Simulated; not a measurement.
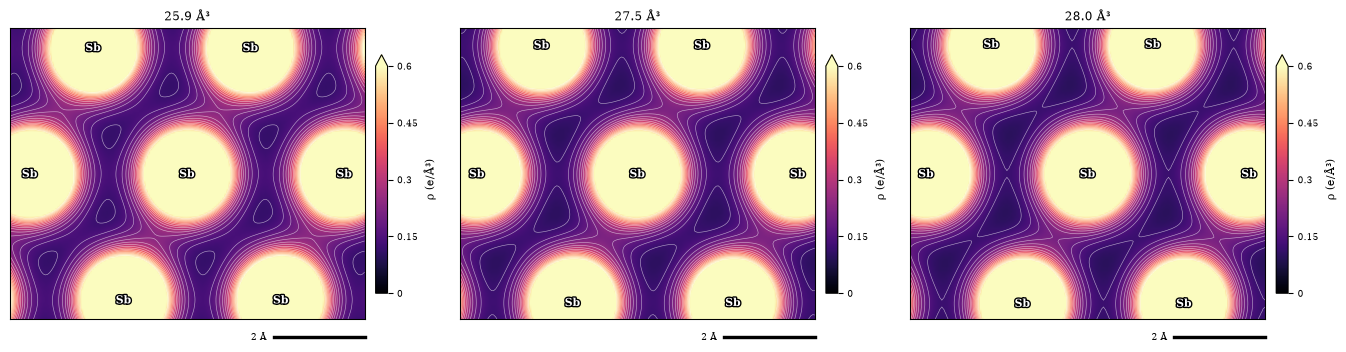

Sb. The valence pseudo-density of cells scaled evenly to different volumes (given per atom above each panel), on the (010) plane of each (indices in the axes of the cell below), at one length scale and on one colour scale.

A structure from a database of computed crystals, not necessarily the ambient phase.

All numbers below come from Kohn-Sham DFT of a periodic cell, PBEsol, built-in PAW.

The largest cell:

```cif
data_structure
_symmetry_space_group_name_H-M 'P 1'
_symmetry_Int_Tables_number 1
_cell_length_a 3.5570
_cell_length_b 3.5570
_cell_length_c 3.5570
_cell_angle_alpha 126.634
_cell_angle_beta 126.634
_cell_angle_gamma 78.849
_cell_volume 28.04
loop_
_atom_site_label
_atom_site_type_symbol
_atom_site_fract_x
_atom_site_fract_y
_atom_site_fract_z
_atom_site_occupancy
Sb1 Sb 0.00000 0.00000 0.00000 1
```

| volume (Å³/atom) | Sb–Sb contact in the plane (Å) | ρ at its midpoint (e/Å³) | pressure (GPa) | 
| --- | --- | --- | --- |
| 25.88 | 3.110 | 0.238 | 1.5 | 
| 26.42 | 3.132 | ? | ? | 
| 27.50 | 3.174 | 0.217 | −2.4 | 
| 28.04 | 3.195 | 0.211 | −3.5 | 

**Estimate the missing row, and compare with the calculation.**

Over the known rows ln ρ falls by 1.42 per Å of Sb–Sb distance (a least-squares line), which gives 0.231 e/Å³ at 3.132 Å; the calculation gives 0.231 e/Å³. For the pressure, a straight line in volume between the neighbouring rows gives 0.2 GPa; the calculation gives 0.0.

Run times: 4 timed runs behind this (PBEsol single point) took 1.5 to 1.6 s of wall time each, on 2 threads of Intel Xeon Platinum 8488C (Sapphire Rapids). Launch command: `dft run input.yaml --threads 2 --pin off --max-ram 5632MiB --backend cpu --events-out ev --progress --plain --runs-dir out`. The hosts were shared, so the times are rough. The program was a development build.
